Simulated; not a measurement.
# Band-structure calculation of LiHF$_{2}$

System: LiHF$_{2}$ (4 atoms in the cell).
Method: DFT, r2SCAN, plane waves, PAW, no spin polarisation.

The structure derives from a Materials Project entry. The geometry comes from this level: r2scan-rvv10 (a point of a series of strains). It belongs to a series of runs on one base structure; here: hydrostatic strain -2.7%.

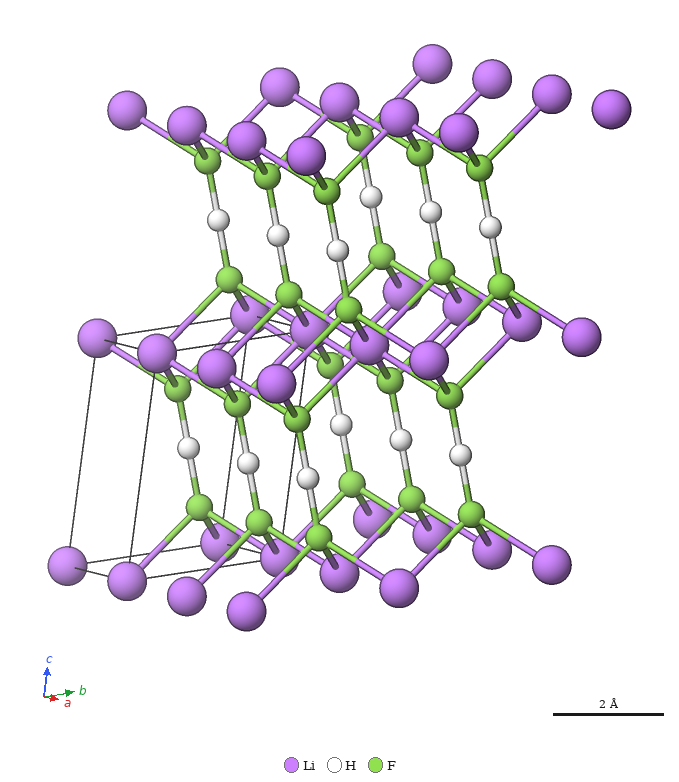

*The structure as given in the input (ball-and-stick view of the reduced cell, repeated 3 × 2 × 2, seen slightly off an axis). An atom can appear more than once, as a periodic image.*

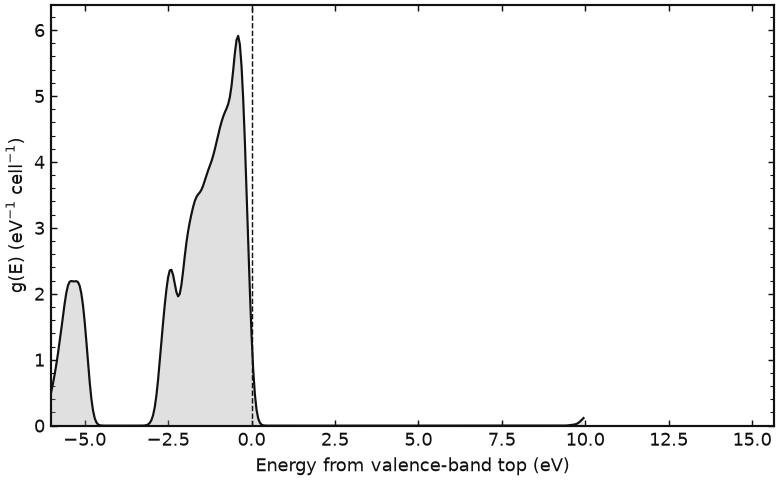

*Density of states (the curve is built from the levels of the k mesh with Gaussians 0.3 eV wide, which also blur the band edges), with energies from the valence-band top.*

There is a gap of 9.65 eV on the k-point mesh. Small ripples come from the finite k-point mesh.

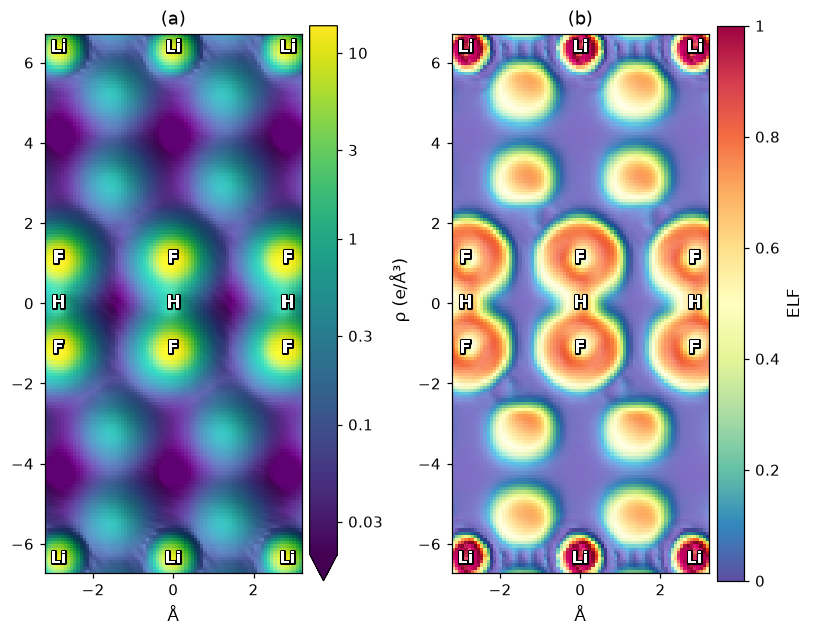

*(a) valence pseudo-density; (b) electron localisation function on the (010) plane of the conventional cell.*

Away from the nuclei the density in this plane falls to 0.01 e/Å³ at its lowest. The strong features right at Li lie inside the PAW spheres (semicore, d or f shells) and say nothing about bonding. The fields are those of the smooth PAW valence density.

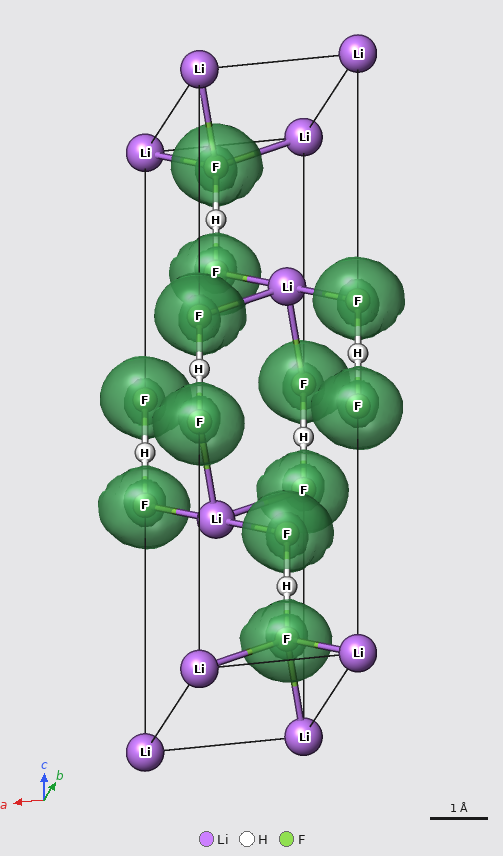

*Isosurface of the ELF at 0.75 (green), seen at an oblique angle. Core shells and regions of very low density are left out. Sticks mark near contacts. The outline is the cell set on symmetry axes.*

Li–F (1.93 Å): the ELF is about 0.45 at the midpoint.

These pictures come from the run below.

**Input file**
```yaml
crystal:
  lattice:
    - [2.4615909197, -1.4284334511, -0.250097174]
    - [2.4615909197, 1.4284334511, -0.250097174]
    - [-2.8490365447, 0.0, 4.5594952]
  atoms:
    - { symbol: Li, position: [0.0, 0.0, 0.0] }
    - { symbol: H, position: [0.0, 0.0, 0.5] }
    - { symbol: F, position: [0.1759753832, 0.1759753832, 0.7636120456] }
    - { symbol: F, position: [0.8240246168, 0.8240246168, 0.2363879544] }
kpoints:
  mp_grid: { grid: [10, 10, 6] }
  band_path:
    path:
      - [0.0, 0.0, 0.0]
      - [0.3459425524, -0.3459425524, 0.0]
      - [0.6540574476, 0.3459425524, -1.0]
      - [0.5, 0.5, -1.0]
      - [0.5, 0.5, -0.5]
      - [0.6918294223, 0.3081705777, -0.5]
      - [0.3081705777, -0.3081705777, 0.5]
      - [0.0, 0.0, 0.5]
      - [0.5, 0.0, 0.0]
      - [0.0, 0.072917, 0.369792]
    npoints: 1
hamiltonian:
  xc: r2scan
scf:
  occupations: { method: fixed }
  n_extra_bands: 5
output:
  forces: true
  stress: true
  eigenvalues: true
  write_density: true
  write_potential: true
  elf: true
  volumetric_format: npy
```

Launch command:
```bash
dft run input.yaml --threads 4 --pin off --max-ram 4608MiB --backend cpu --events-out ev --progress --plain --runs-dir out
```

**What the program printed**
```
scf.n_extra_bands = 5 over 9 filled bands (N_el = 18.0): the run solves 14 bands
Engine: dft, x86_64-unknown-linux-gnu
Pseudopotentials: kind: paw
Pseudopotential: Li, paw, valence charge 3, recommended cutoff 500 eV (meta_gga), Li.paw
Pseudopotential: H, paw, valence charge 1, recommended cutoff 500 eV (meta_gga), H.paw
Pseudopotential: F, paw, valence charge 7, recommended cutoff 500 eV (meta_gga), F.paw
Functional definition: r2SCAN
  parameter k0 = 0.174
  parameter k1 = 0.065
  parameter a1 = 4.9479
  exchange = r2scan_x(k0 = k0, k1 = k1, a1 = a1)
  correlation = r2scan_c
Crystal: 4 atoms, lattice volume = 30.029 Å³
Basis set: ecut = 500 eV, 741 PW (Γ), exchange–correlation on 96×96×160 points (64 copies of the dense FFT grid, shifted against one another)
Bands: 14, of which v1, the nominal top of the filled ones, is band 9 counted from 1 (8 counted from 0)
Symmetry: 4 space group operations
Space group: C2/m (ITA 12), of the structure as read, at distance tolerance 3.1e-5 Å
k-points: 172 of 600
Non-local potential: Li, projectors of the file, l = 0: 3, l = 1: 2, l = 2: 1
Non-local potential: H, projectors of the file, l = 0: 2, l = 1: 1
Non-local potential: F, projectors of the file, l = 0: 2, l = 1: 2, l = 2: 1
PAW form: soft (Blöchl's): semilocal exchange-correlation on the pseudo side does not see the compensation charge
PAW frozen core: F, regenerated for the run's functional (the file was generated under x = pbe(κ = 0.804, μ = 0.2195149727645171), c = pbe(β = 0.06672455060314922))
PAW one-centre angular grid: Li, 302 points (default); XC on 327 of its mesh's 2665 points in the sphere
PAW one-centre angular grid: H, 302 points (default); XC on 160 Gauss nodes
PAW one-centre angular grid: F, 302 points (default); XC on 160 Gauss nodes
Initial density: superposition of atomic densities (neutral atoms: chi_scale 0, normalization atom), corrected by the library's trained network
Initial wavefunctions: pseudopotential atomic-orbital guess
Functional: x = r2scan, c = r2scan; τ floored in thin density (d = 2e-4 eV/Å³)
SCF iter   1: F=—  HF=-1844.508255 eV  |F-HF|=—  |Δ(HF+E_count)|=         —  Δρ=8.15e-3  dr2=1.51e-2  dr2_τ=9.60e-2  ethr=1.77e-3  ⟨swp⟩=4.0  Hψ=11757  notcnv=0  defer=440
preconditioner: auto → none  [insulator: Δε(μ)=9.840 eV  Ē_g=24.425 eV  n_scr=2 (ndim 8)  ℏωp=27.1 eV  f_vac=0.078  ε∞_Penn≈2.2]
SCF iter   2: F=—  HF=-1844.563549 eV  |F-HF|=—  |Δ(HF+E_count)|=   5.53e-2  Δρ=4.27e-3  dr2=1.26e-3  dr2_τ=5.17e-4  ethr=8.38e-5  ⟨swp⟩=3.0  Hψ=5869  notcnv=0  defer=515
SCF iter   3: F=—  HF=-1844.563768 eV  |F-HF|=—  |Δ(HF+E_count)|=   2.19e-4  Δρ=1.64e-3  dr2=2.93e-4  dr2_τ=5.60e-5  ethr=6.98e-6  ⟨swp⟩=2.1  Hψ=3578  notcnv=0  defer=516
SCF iter   4: F=—  HF=-1844.563844 eV  |F-HF|=—  |Δ(HF+E_count)|=   7.65e-5  Δρ=2.12e-4  dr2=6.17e-6  dr2_τ=1.28e-6  ethr=1.63e-6  ⟨swp⟩=2.1  Hψ=2680  notcnv=0  defer=516
SCF iter   5: F=—  HF=-1844.563845 eV  |F-HF|=—  |Δ(HF+E_count)|=   9.32e-7  Δρ=3.23e-5  dr2=1.30e-7  dr2_τ=2.27e-8  ethr=3.43e-8  ⟨swp⟩=2.3  Hψ=3380  notcnv=0  defer=172
SCF iter   6: F=-1844.563846 eV  HF=-1844.563846 eV  |F-HF|=7.16e-9  |Δ(HF+E_count)|=   1.23e-7  Δρ=5.96e-6  dr2=3.44e-9  dr2_τ=1.33e-9  ethr=5.56e-10  ⟨swp⟩=12.1  Hψ=16265  notcnv=0
SCF 1 converged in 6 iterations: F = -1844.563846 eV  dr2 = 3.44e-9
  greatest PAW one-centre occupation: 0.999 electrons in one spin orbital (limit 2), on the Li atom at site 0 (counted from 0), in its partial waves of l = 0
NSCF: frozen V_eff on 10 k-points
SCF converged after 6 iterations
Free energy (F): -1844.563846 eV
Harris-Foulkes:  -1844.563846 eV  (|F-HF|=7.16e-9)
Internal energy: -1844.563846 eV  (E = F + TS)
E sigma→0 (E₀):  -1844.563846 eV
Fermi energy:    -0.792855 eV
--- Per-component energies (eV) ---
  E_band       = -205.160808
  E_kinetic    = 455.706274
  E_local      = -1318.426613  (includes V_loc(G=0)·N_el)
  E_nonlocal   = 114.487976
  E_hartree    = 471.481265
  E_xc         = -179.235238
  E_vxc        = -262.511724  (∫ρ·V_xc dr)
  E_paw        = -429.280085  (= ΣΔE_a)
  E_vpaw       = -156.500788  (= ΣTr[D̂ρ^β])
  E_aug_tail   = 0.001607  (compensation charges beyond the density's cutoff)
  E_vtau       = 19.120455  (kinetic-family band-sum trace: ∫τ·v_τ [+ j·A + Jᵃ·Aᵃ] dr)
  E_ewald      = -959.236249
  E_core_change = -0.062783  (= ΣΔE_core)
  E_smearing   = -0.000000  (= −TS)
  E_closure    = -0.000000  (closes the sum)
  Σ components = -1844.563846   (vs F -1844.563846, Δ=0.00e0)
--- Forces (eV/Å), atoms counted from 1 ---
  atom   1  Li     0.00000000     0.00000000     0.00000000
  atom   2  H     -0.00000000    -0.00000000     0.00000000
  atom   3  F     -0.00267594    -0.00000000    -0.02676143
  atom   4  F      0.00267594     0.00000000     0.02676143
  max |Σ_I F_I| component: 4.34e-19 eV/Å
--- Stress (GPa, compression-positive) ---
        5.733975       0.000000       0.498742
        0.000000       5.690093      -0.000000
        0.498740      -0.000000      10.446871
  P = ⅓ Tr σ = 7.2903 GPa (72.903 kbar)
--- Band table (eV; the first three rows and the last of 172) ---
  k-point 0: bands = ["-42.0121", "-23.3369", "-21.6904", "-6.9726", "-1.2223", "-1.2219", "-1.0479", "-1.0476", "-0.9408", "8.8605", "14.0040", "18.7333", "19.7102", "21.8027"]
  k-point 1: bands = ["-42.0120", "-23.2767", "-21.7800", "-6.7154", "-1.3170", "-1.3161", "-1.3159", "-0.9500", "-0.9498", "9.1076", "13.7657", "18.4576", "20.4574", "21.6472"]
  k-point 2: bands = ["-42.0118", "-23.1303", "-21.9842", "-6.0874", "-2.1606", "-1.4214", "-1.4212", "-0.8369", "-0.8364", "9.5417", "13.6255", "17.4947", "21.4050", "21.4087"]
  k-point 171: bands = ["-41.9681", "-22.9508", "-21.5247", "-6.4085", "-3.5887", "-2.4688", "-1.6707", "-1.4706", "-1.2316", "12.6344", "14.3450", "17.7544", "19.6124", "19.6354"]
```

**File bands.tsv**
```
# k_distance	band_0	band_1	band_2	band_3	band_4	band_5	band_6	band_7	band_8	band_9	band_10	band_11	band_12	band_13
# fermi_ev = -0.792855
# lock_threshold_ev = 1e-6
# [0, 0, 0] at k_distance = 0.000000
# [0.3459425524, -0.3459425524, 0] at k_distance = 1.521682
# [0.6540574476, 0.3459425524, -1] at k_distance = 3.124401
# [0.5, 0.5, -1] at k_distance = 3.802047
# [0.5, 0.5, -0.5] at k_distance = 4.541564
# [0.6918294223, 0.3081705777, -0.5] at k_distance = 5.385356
# [0.3081705777, -0.3081705777, 0.5] at k_distance = 6.840758
# [0, 0, 0.5] at k_distance = 8.196293
# [0.5, 0, 0] at k_distance = 9.489869
# [0, 0.072917, 0.369792] at k_distance = 10.867435
# levels_relative_to = fermi_ev
# free_energy_ev = -1844.563846
# largest_residual_norms_ev = 1.647e-4 7.045e-5 8.900e-4 2.318e-4 2.490e-4 3.117e-4 1.975e-4 1.970e-4 1.616e-4 3.896e-4 1.146e-3 1.219e-3 1.660e-3 1.269e-3
0.000000	-41.219260	-22.544068	-20.897521	-6.179712	-0.429478	-0.429029	-0.255065	-0.254743	-0.147949	9.653356	14.796899	19.526167	20.503036	22.595516
1.521682	-41.169921	-22.021322	-20.825386	-5.268979	-2.369253	-2.004671	-1.408729	-1.324175	-0.444557	15.817867	16.137513	16.308947	17.952294	20.445205
3.124401	-41.169921	-22.021322	-20.825386	-5.268979	-2.369253	-2.004671	-1.408729	-1.324175	-0.444557	15.817867	16.137513	16.308947	17.952294	20.445205
3.802047	-41.175253	-21.986796	-20.956668	-5.007562	-2.906445	-1.757560	-1.334101	-1.054822	-0.166716	15.051447	15.902095	16.422648	18.201372	21.239449
4.541564	-41.175263	-22.157950	-20.731887	-5.615672	-2.795838	-1.675938	-0.877864	-0.677722	-0.438790	13.427209	15.137837	18.547286	20.405215	20.428220
5.385356	-41.170255	-22.012606	-20.842567	-5.231139	-2.247826	-2.069398	-1.729244	-1.015591	-0.499286	15.522241	16.382854	16.417567	17.934637	20.331898
6.840758	-41.170255	-22.012606	-20.842567	-5.231139	-2.247826	-2.069398	-1.729244	-1.015591	-0.499286	15.522241	16.382854	16.417567	17.934637	20.331898
8.196293	-41.218835	-22.241874	-21.315456	-4.870533	-1.890901	-0.668153	-0.667835	-0.000616	0.000000	10.509943	14.547172	17.680893	22.099900	22.104788
9.489869	-41.175235	-21.986652	-20.956869	-5.003660	-2.904564	-1.762493	-1.334319	-1.057976	-0.166702	15.056292	15.902625	16.423369	18.203275	21.242915
10.867435	-41.216613	-22.253550	-21.266717	-4.987242	-1.746380	-0.765060	-0.712835	-0.108571	0.000314	10.643560	14.621890	17.888928	21.774288	22.169397
```

**File rho_z.tsv**
```
# z_ang	rho[e/angstrom^3]
# format = dft-planar-average/11
# lattice	2.461590920	-1.428433451	-0.250097174
# lattice	2.461590920	1.428433451	-0.250097174
# lattice	-2.849036545	0.000000000	4.559495200
# sites	4
# site	3	0.000000000	0.000000000	0.000000000
# site	1	-1.424518272	0.000000000	2.279747600
# site	9	-1.309199813	0.000000000	3.393663565
# site	9	3.383345108	0.000000000	0.665637287
0.000000	5.827131e-1
0.134411	5.468370e-1
0.268822	4.639938e-1
0.403232	3.912881e-1
0.537643	3.870725e-1
0.672054	4.859529e-1
0.806465	6.814525e-1
0.940875	9.271413e-1
1.075286	1.151991e0
1.209697	1.279192e0
1.344108	1.260352e0
1.478518	1.107095e0
1.612929	8.786093e-1
1.747340	6.420824e-1
1.881751	4.463514e-1
2.016161	3.101633e-1
2.150572	2.245304e-1
2.284983	1.724745e-1
2.419394	1.438547e-1
2.553805	1.320296e-1
2.688215	1.293842e-1
2.822626	1.320296e-1
2.957037	1.438547e-1
3.091448	1.724745e-1
3.225858	2.245304e-1
3.360269	3.101633e-1
3.494680	4.463514e-1
3.629091	6.420824e-1
3.763501	8.786093e-1
3.897912	1.107095e0
4.032323	1.260352e0
4.166734	1.279192e0
4.301144	1.151991e0
4.435555	9.271413e-1
4.569966	6.814525e-1
4.704377	4.859529e-1
4.838788	3.870725e-1
4.973198	3.912881e-1
5.107609	4.639938e-1
5.242020	5.468370e-1
```

**File v_z.tsv**
```
# z_ang	v_es[eV]	v_tot[eV]
# format = dft-planar-average/11
# xc	r2scan
# density_cutoff_ev	2000
# datasets	Li=:simpson_from_first_knot:soft	H=:simpson_from_first_knot:soft	F=:simpson_from_first_knot:soft:shift=0
# lattice	2.461590920	-1.428433451	-0.250097174
# lattice	2.461590920	1.428433451	-0.250097174
# lattice	-2.849036545	0.000000000	4.559495200
# sites	4
# site	3	0.000000000	0.000000000	0.000000000
# site	1	-1.424518272	0.000000000	2.279747600
# site	9	-1.309199813	0.000000000	3.393663565
# site	9	3.383345108	0.000000000	0.665637287
0.000000	1.385415e-1	-7.988740e0
0.134411	3.130306e-1	-7.983096e0
0.268822	8.927043e-1	-7.838654e0
0.403232	1.371537e0	-7.867764e0
0.537643	1.179732e0	-8.545551e0
0.672054	6.447450e-1	-9.719632e0
0.806465	9.023618e-2	-1.111422e1
0.940875	-4.745755e-1	-1.238977e1
1.075286	-9.351520e-1	-1.322018e1
1.209697	-1.056006e0	-1.346323e1
1.344108	-8.121500e-1	-1.313216e1
1.478518	-2.082591e-1	-1.220931e1
1.612929	8.194132e-1	-1.064156e1
1.747340	2.165674e0	-8.521549e0
1.881751	3.638176e0	-6.109411e0
2.016161	5.031932e0	-3.731114e0
2.150572	5.804725e0	-2.047619e0
2.284983	5.341097e0	-1.892350e0
2.419394	4.366130e0	-2.638442e0
2.553805	3.591190e0	-3.379435e0
2.688215	3.239550e0	-3.725187e0
2.822626	3.591190e0	-3.379435e0
2.957037	4.366130e0	-2.638442e0
3.091448	5.341097e0	-1.892350e0
3.225858	5.804725e0	-2.047619e0
3.360269	5.031932e0	-3.731114e0
3.494680	3.638176e0	-6.109411e0
3.629091	2.165674e0	-8.521549e0
3.763501	8.194132e-1	-1.064156e1
3.897912	-2.082591e-1	-1.220931e1
4.032323	-8.121500e-1	-1.313216e1
4.166734	-1.056006e0	-1.346323e1
4.301144	-9.351520e-1	-1.322018e1
4.435555	-4.745755e-1	-1.238977e1
4.569966	9.023618e-2	-1.111422e1
4.704377	6.447450e-1	-9.719632e0
4.838788	1.179732e0	-8.545551e0
4.973198	1.371537e0	-7.867764e0
5.107609	8.927043e-1	-7.838654e0
5.242020	3.130306e-1	-7.983096e0
```

**Summary**

| quantity | value |
| --- | --- |
| outcome | converged |
| space group (tolerance 0.01 Å) | R-3m (166) |
| electrons treated | 18 |
| free energy | −1844.5638 eV |
| Fermi energy | −0.793 eV |
| gap on the k-point mesh | 9.65 eV |
| pressure | 7.29 GPa |
| largest force (length of the vector) | 0.027 eV/Å |
| hardware | 4 threads of Intel Xeon @ 2.90GHz (Ice Lake), 32 GiB of memory available, shared host |
| wall time | 3.2 s (CPU time 11 s) |
| peak memory | 0.54 GiB |
